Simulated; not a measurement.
System: a (110) slab cut from Ti (Im-3m), 5 atoms in the cell. Starting structure of the relaxation:

```xyz
5
Lattice="2.8194 0.0000 0.0000 -0.9398 2.6581 0.0000 0.0000 0.0000 24.2080" Properties=species:S:1:pos:R:3 pbc="T T T"
Ti    0.9398    1.3291    7.5000
Ti    0.0000    0.0000    9.8020
Ti    0.9398    1.3291   12.1040
Ti    0.0000    0.0000   14.4060
Ti    0.9398    1.3291   16.7080
```

DFT PBE, scalar-relativistic, plane waves, PAW, no spin polarisation, 13×13×1 k mesh, 420 eV cutoff.

What does the potential across the slab give for the work function?

The work function is 4.35 eV, the same on both faces. The two vacuum levels agree, so the slab has no net dipole along its normal. The outermost atoms are 8.9 Å apart, which leaves 15.3 Å of vacuum in a cell 24.2 Å high.

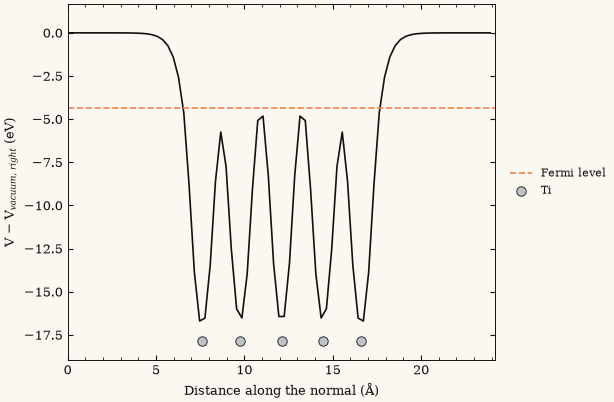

Plane-averaged electrostatic potential energy of an electron across the slab; circles at the bottom mark the heights of the atoms (positions after relaxation).

The PBE relaxation behind this (5 atoms in its input) needed 3.7 min of wall time on one thread of Arm Neoverse V1, with a peak memory of 0.52 GiB. The host was shared, so the time is rough. The program was a development build.
